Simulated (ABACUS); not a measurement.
## C: geometry relaxation (part 2 of 2)

C (Fd-3m, 2 atoms in the cell); Kohn-Sham DFT of a periodic cell, rSCAN, SG15 ONCV 1.2 PBE, no spin polarisation (ABACUS 3.10.1); cutoff 1292.54 eV, 8×8×8 k-mesh, fermi-dirac of 0.05 eV. The structure derives from an entry of the Crystallography Open Database.

Geometry of the input (Å; fractional positions):
```
-1.7834  0.0000  1.7834
0.0000  1.7834  1.7834
-1.7834  1.7834  0.0000
C  0.2500  0.2500  0.2500
C  0.5000  0.5000  0.5000
```

**Log, continued**
```
----------------------------------------------------------------
 TOTAL-STRESS (KBAR)
----------------------------------------------------------------
       -31.6275814312         0.0000000000         0.0000000000
         0.0000000000       -31.6275814312         0.0000000000
         0.0000000000         0.0000000000       -31.6275814312
----------------------------------------------------------------
 TOTAL-PRESSURE: -31.627581 KBAR

 Largest gradient in force is 0.000000 eV/A.
 Threshold is 0.005000 eV/A.

 Largest gradient in stress is 31.627581 kbar.
 Threshold is 0.200000 kbar.

 Relaxation is not converged yet!
DIRECT COORDINATES
    atom                   x                   y                   z     mag                  vx                  vy                  vz
taud_C1            0.2500000000        0.2500000000        0.2500000000  0.0000        0.0000000000        0.0000000000        0.0000000000
taud_C2            0.5000000000        0.5000000000        0.5000000000  0.0000        0.0000000000        0.0000000000        0.0000000000

                          Volume (Bohr^3) = 75.272554
                             Volume (A^3) = 11.154228

 Lattice vectors: (Cartesian coordinate: in unit of a_0)
            -0.497201           +0.000000           +0.497201
            +0.000000           +0.497201           +0.497201
            -0.497201           +0.497201           +0.000000
 Reciprocal vectors: (Cartesian coordinate: in unit of 2 pi/a_0)
            -1.005630           -1.005630           +1.005630
            +1.005630           +1.005630           +1.005630
            -1.005630           +1.005630           -1.005630

 -------------------------------------------
 STEP OF RELAXATION : 2
 -------------------------------------------

[... set-up of the moved cell ...]

 PW ALGORITHM --------------- ION=   2  ELEC=   1--------------------------------
 Notice: Threshold on eigenvalues was too large.
 hsover_error=0.080000 > DRHO=0.000032
 Origin diag ethr = 0.010000
 New diag ethr = 0.000000

 Density error is 0.000031980662
                          Error Threshold = 0.000000401274
----------------------------------------------------------
     Energy           Rydberg                 eV
----------------------------------------------------------
 E_KohnSham     -22.7779160072       -309.9094462631
 E_Harris       -22.7547016881       -309.5935992481
 E_Fermi        1.1988391708         16.3110437090
----------------------------------------------------------

[... 3 further cycles ...]
 PW ALGORITHM --------------- ION=   2  ELEC=   5--------------------------------

 Density error is 0.000000000007
                          Error Threshold = 0.000000000227
----------------------------------------------------------
     Energy           Rydberg                 eV
----------------------------------------------------------
 E_KohnSham     -22.7779285704       -309.9096171940
 E_KS(sigma->0) -22.7779285704       -309.9096171940
 E_Harris       -22.7779486671       -309.9098906247
 E_band         2.3174707358         31.5308069545
 E_one_elec     8.1579870650         110.9951082947
 E_Hartree      1.9238202808         26.1749177469
 E_xc           -7.1410687503        -97.1592248133
 E_Ewald        -25.7186671659       -349.9204184223
 E_entropy(-TS) -0.0000000000        -0.0000000000
 E_descf        0.0000000000         0.0000000000
 E_exx          0.0000000000         0.0000000000
 E_Fermi        1.2006864855         16.3361777139
----------------------------------------------------------

 charge density convergence is achieved
 final etot is -309.90961719396 eV
 EFERMI = 16.33617771392 eV

 STATE ENERGY(eV) AND OCCUPATIONS    NSPIN == 1
[... levels at 8 further k points ...]

------------------------------------------------------------------------------------------
 TOTAL-FORCE (eV/Angstrom)
------------------------------------------------------------------------------------------
                        C1         0.0000000000         0.0000000000         0.0000000000
                        C2         0.0000000000         0.0000000000         0.0000000000
------------------------------------------------------------------------------------------

----------------------------------------------------------------
 TOTAL-STRESS (KBAR)
----------------------------------------------------------------
        43.5420835781         0.0000000000        -0.0000000000
        -0.0000000000        43.5420835781         0.0000000000
         0.0000000000         0.0000000000        43.5420835781
----------------------------------------------------------------
 TOTAL-PRESSURE: 43.542084 KBAR

 Largest gradient in force is 0.000000 eV/A.
 Threshold is 0.005000 eV/A.

 Largest gradient in stress is 43.542084 kbar.
 Threshold is 0.200000 kbar.

 Relaxation is not converged yet!
DIRECT COORDINATES
    atom                   x                   y                   z     mag                  vx                  vy                  vz
taud_C1            0.2500000000        0.2500000000        0.2500000000  0.0000        0.0000000000        0.0000000000        0.0000000000
taud_C2            0.5000000000        0.5000000000        0.5000000000  0.0000        0.0000000000        0.0000000000        0.0000000000

                          Volume (Bohr^3) = 76.001572
                             Volume (A^3) = 11.262258

 Lattice vectors: (Cartesian coordinate: in unit of a_0)
            -0.498801           +0.000000           +0.498801
            +0.000000           +0.498801           +0.498801
            -0.498801           +0.498801           +0.000000
 Reciprocal vectors: (Cartesian coordinate: in unit of 2 pi/a_0)
            -1.002404           -1.002404           +1.002404
            +1.002404           +1.002404           +1.002404
            -1.002404           +1.002404           -1.002404

 -------------------------------------------
 STEP OF RELAXATION : 3
 -------------------------------------------

[... set-up of the moved cell ...]

 PW ALGORITHM --------------- ION=   3  ELEC=   1--------------------------------
 Notice: Threshold on eigenvalues was too large.
 hsover_error=0.080000 > DRHO=0.000093
 Origin diag ethr = 0.010000
 New diag ethr = 0.000001

 Density error is 0.000091417321
                          Error Threshold = 0.000001164938
----------------------------------------------------------
     Energy           Rydberg                 eV
----------------------------------------------------------
 E_KohnSham     -22.7780285348       -309.9109772804
 E_Harris       -22.8005768715       -310.2177631390
 E_Fermi        1.1871511658         16.1520202426
----------------------------------------------------------

[... 2 further cycles ...]
 PW ALGORITHM --------------- ION=   3  ELEC=   4--------------------------------

 Density error is 0.000000004292
                          Error Threshold = 0.000000000679
----------------------------------------------------------
     Energy           Rydberg                 eV
----------------------------------------------------------
 E_KohnSham     -22.7780354438       -309.9110712813
 E_KS(sigma->0) -22.7780354438       -309.9110712813
 E_Harris       -22.7781036447       -309.9119992023
 E_band         2.2504270345         30.6186306019
 E_one_elec     8.0499430541         109.5250941117
 E_Hartree      1.9331198005         26.3014442029
 E_xc           -7.1249279264        -96.9396176389
 E_Ewald        -25.6361703719       -348.7979919570
 E_entropy(-TS) -0.0000000000        -0.0000000000
 E_descf        0.0000000000         0.0000000000
 E_exx          0.0000000000         0.0000000000
 E_Fermi        1.1844279270         16.1149686775
----------------------------------------------------------

 charge density convergence is achieved
 final etot is -309.91107128134 eV
 EFERMI = 16.11496867747 eV

 STATE ENERGY(eV) AND OCCUPATIONS    NSPIN == 1
 1/8 kpoint (Cartesian) = 0.00000 0.00000 0.00000 (1243 pws)
       1      -9.435944       0.003906
       2      13.427977       0.003906
       3      13.427977       0.003906
       4      13.427977       0.003906
       5      19.288411       0.000000
       6      19.288411       0.000000
       7      19.288411       0.000000
       8      27.042505       0.000000

 2/8 kpoint (Cartesian) = -0.12530 0.12530 0.12530 (1209 pws)
       1      -8.982866       0.031250
       2      10.814209       0.031250
       3      12.725840       0.031250
       4      12.725840       0.031250
       5      20.212238       0.000000
       6      20.212238       0.000000
       7      20.647281       0.000000
       8      27.543335       0.000000

 3/8 kpoint (Cartesian) = -0.25060 0.25060 0.25060 (1203 pws)
       1      -7.638905       0.031250
       2       6.355471       0.031250
       3      11.555175       0.031250
       4      11.555175       0.031250
       5      21.647314       0.000000
       6      21.647314       0.000000
       7      21.866084       0.000000
       8      28.816948       0.000000

 4/8 kpoint (Cartesian) = -0.37590 0.37590 0.37590 (1191 pws)
       1      -5.485600       0.031250
       2       2.045077       0.031250
       3      10.720000       0.031250
       4      10.720000       0.031250
       5      22.276765       0.000000
       6      22.276765       0.000000
       7      22.325618       0.000000
       8      29.915358       0.000000

 5/8 kpoint (Cartesian) = -0.50120 0.50120 0.50120 (1194 pws)
       1      -3.480562       0.015625
       2      -0.713313       0.015625
       3      10.429385       0.015625
       4      10.429385       0.015625
       5      22.351164       0.000000
       6      22.351164       0.000000
       7      22.440909       0.000000
       8      30.213988       0.000000

 6/8 kpoint (Cartesian) = 0.00000 0.00000 0.25060 (1211 pws)
       1      -8.831948       0.023438
       2      11.578731       0.023438
       3      11.578731       0.023438
       4      11.952958       0.023438
       5      18.845664       0.000000
       6      21.679293       0.000000
       7      21.679293       0.000000
       8      27.169615       0.000000

[... levels at 2 further k points ...]

------------------------------------------------------------------------------------------
 TOTAL-FORCE (eV/Angstrom)
------------------------------------------------------------------------------------------
                        C1         0.0000000000         0.0000000000         0.0000000000
                        C2         0.0000000000         0.0000000000         0.0000000000
------------------------------------------------------------------------------------------

----------------------------------------------------------------
 TOTAL-STRESS (KBAR)
----------------------------------------------------------------
        -0.1354614611         0.0000000000         0.0000000000
        -0.0000000000        -0.1354614611         0.0000000000
         0.0000000000         0.0000000000        -0.1354614611
----------------------------------------------------------------
 TOTAL-PRESSURE: -0.135461 KBAR

 Largest gradient in force is 0.000000 eV/A.
 Threshold is 0.005000 eV/A.

 Largest gradient in stress is 0.135461 kbar.
 Threshold is 0.200000 kbar.

 Relaxation is converged!

 --------------------------------------------
 !FINAL_ETOT_IS -309.9110712813420605 eV
 --------------------------------------------
```

**Standard output**
```
ABACUS v3.10.1

               Atomic-orbital Based Ab-initio Computation at UStc

 dft_functional readin is: MGGA_X_RSCAN+MGGA_C_RSCAN
 dft_functional in pseudopot file is: PBE
 Please make sure this is what you need
 UNIFORM GRID DIM        : 30 * 30 * 30
 UNIFORM GRID DIM(BIG)   : 30 * 30 * 30
func,idMGGA_X_RSCAN 493
func,idMGGA_C_RSCAN 494
 ---------------------------------------------------------
 Cell relaxation calculations
 ---------------------------------------------------------
 SPIN    KPOINTS         PROCESSORS  THREADS
 1       29              4           4
 ---------------------------------------------------------
 Use plane wave basis
 ---------------------------------------------------------
 ELEMENT NATOM       XC
 C       2
 ---------------------------------------------------------
 Initial plane wave basis and FFT box
 ---------------------------------------------------------
 -------------------------------------------
 STEP OF RELAXATION : 1
 -------------------------------------------
 START CHARGE      : atomic
 ITER       ETOT/eV          EDIFF/eV         DRHO         DKIN
 DA1     -3.09703797e+02   0.00000000e+00   1.0613e-01   2.3115e-01
 DA2     -3.09901176e+02  -1.97378918e-01   6.8352e-03   1.6604e-02
 DA3     -3.09910052e+02  -8.87531324e-03   5.4125e-05   4.5075e-03
 DA4     -3.09910259e+02  -2.07200534e-04   1.0148e-06   2.5135e-04
 DA5     -3.09910261e+02  -2.28296067e-06   2.1675e-08   5.1411e-05
 DA6     -3.09910261e+02  -2.29765806e-08   1.8589e-10   4.7850e-05
----------------------------------------------------------------
 TOTAL-STRESS (KBAR)
----------------------------------------------------------------
       -31.6275814312         0.0000000000         0.0000000000
         0.0000000000       -31.6275814312         0.0000000000
         0.0000000000         0.0000000000       -31.6275814312
----------------------------------------------------------------
 TOTAL-PRESSURE: -31.627581 KBAR

 ETOT DIFF (eV)       : 0.000000
 LARGEST GRAD (eV/A)  : 0.000000
 -------------------------------------------
 STEP OF RELAXATION : 2
 -------------------------------------------
 ITER       ETOT/eV          EDIFF/eV         DRHO         DKIN
 DA1     -3.09909446e+02   0.00000000e+00   3.1981e-05   1.4894e-02
 DA2     -3.09909609e+02  -1.62653954e-04   2.9656e-06   6.6915e-05
 DA3     -3.09909617e+02  -8.18530581e-06   4.1894e-08   6.1990e-04
 DA4     -3.09909617e+02  -7.37977278e-08   1.8158e-08   5.7458e-05
 DA5     -3.09909617e+02  -1.77912129e-08   7.3914e-12   6.6740e-05
----------------------------------------------------------------
 TOTAL-STRESS (KBAR)
----------------------------------------------------------------
        43.5420835781         0.0000000000        -0.0000000000
        -0.0000000000        43.5420835781         0.0000000000
         0.0000000000         0.0000000000        43.5420835781
----------------------------------------------------------------
 TOTAL-PRESSURE: 43.542084 KBAR

 ETOT DIFF (eV)       : 0.000644
 LARGEST GRAD (eV/A)  : 0.000000
 -------------------------------------------
 STEP OF RELAXATION : 3
 -------------------------------------------
 ITER       ETOT/eV          EDIFF/eV         DRHO         DKIN
 DA1     -3.09910977e+02   0.00000000e+00   9.1417e-05   9.0130e-03
 DA2     -3.09911061e+02  -8.32819247e-05   5.3624e-06   6.6003e-04
 DA3     -3.09911071e+02  -1.05854978e-05   5.4359e-08   1.8803e-04
 DA4     -3.09911071e+02  -1.33470615e-07   4.2922e-09   1.8414e-04
----------------------------------------------------------------
 TOTAL-STRESS (KBAR)
----------------------------------------------------------------
        -0.1354614611         0.0000000000         0.0000000000
        -0.0000000000        -0.1354614611         0.0000000000
         0.0000000000         0.0000000000        -0.1354614611
----------------------------------------------------------------
 TOTAL-PRESSURE: -0.135461 KBAR

 ETOT DIFF (eV)       : -0.001454
 LARGEST GRAD (eV/A)  : 0.000000
```

**Trajectory as extended XYZ (Å, eV, eV/Å), 3 frames, from step=0 to step=2**
```
2
Lattice="-1.7834 0.0000 1.7834 0.0000 1.7834 1.7834 -1.7834 1.7834 0.0000" Properties=species:S:1:pos:R:3:forces:R:3 step=0 energy=-309.91026 pressure_GPa=-3.16
C    -0.8917    0.8917    0.8917    0.0000   0.0000   0.0000
C    -1.7834    1.7834    1.7834    0.0000   0.0000   0.0000
2
Lattice="-1.7734 0.0000 1.7734 0.0000 1.7734 1.7734 -1.7734 1.7734 0.0000" Properties=species:S:1:pos:R:3:forces:R:3 step=1 energy=-309.90962 pressure_GPa=4.35
C    -0.8867    0.8867    0.8867    0.0000   0.0000   0.0000
C    -1.7734    1.7734    1.7734    0.0000   0.0000   0.0000
2
Lattice="-1.7791 0.0000 1.7791 0.0000 1.7791 1.7791 -1.7791 1.7791 0.0000" Properties=species:S:1:pos:R:3:forces:R:3 step=2 energy=-309.91107 pressure_GPa=-0.01
C    -0.8895    0.8895    0.8895    0.0000   0.0000   0.0000
C    -1.7791    1.7791    1.7791    0.0000   0.0000   0.0000
```

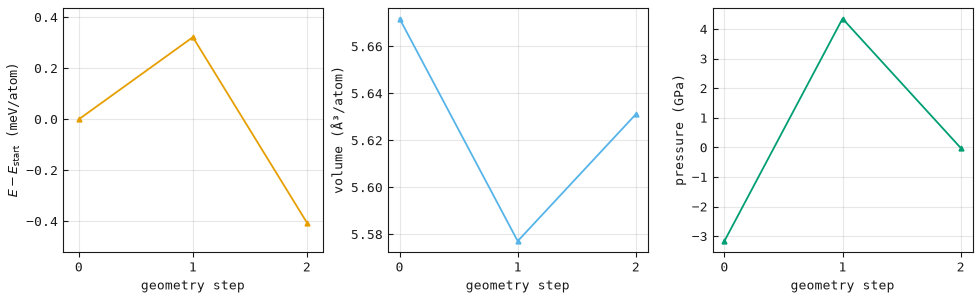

**Figure 1.** Progress of the relaxation, step by step (steps are counted from 0). The atoms keep their places relative to the cell (all moves are under 0.005 Å). The energy falls by 0.4 meV per atom in 2 geometry steps. All forces vanish by symmetry, so only the cell relaxes. Pressure: −3.16 GPa at the start and −0.01 GPa at the end.

**Summary**

- outcome: converged
- space group (tolerance 0.01 Å): Fd-3m (227)
- electrons treated: 8
- free energy: −309.9111 eV
- Fermi energy: 16.115 eV
- gap on the k-point mesh: 4.30 eV
- pressure: −0.01 GPa
- final volume: 11.26 Å³
- largest force (length of the vector) at the end: under 0.001 eV/Å
- final cell: a = 2.516 Å, b = 2.516 Å, c = 2.516 Å, α = 60.00°, β = 60.00°, γ = 60.00°

Hardware: 4 MPI ranks of Intel Xeon Platinum 8259CL (Skylake/Cascade Lake). The host was shared with other jobs.
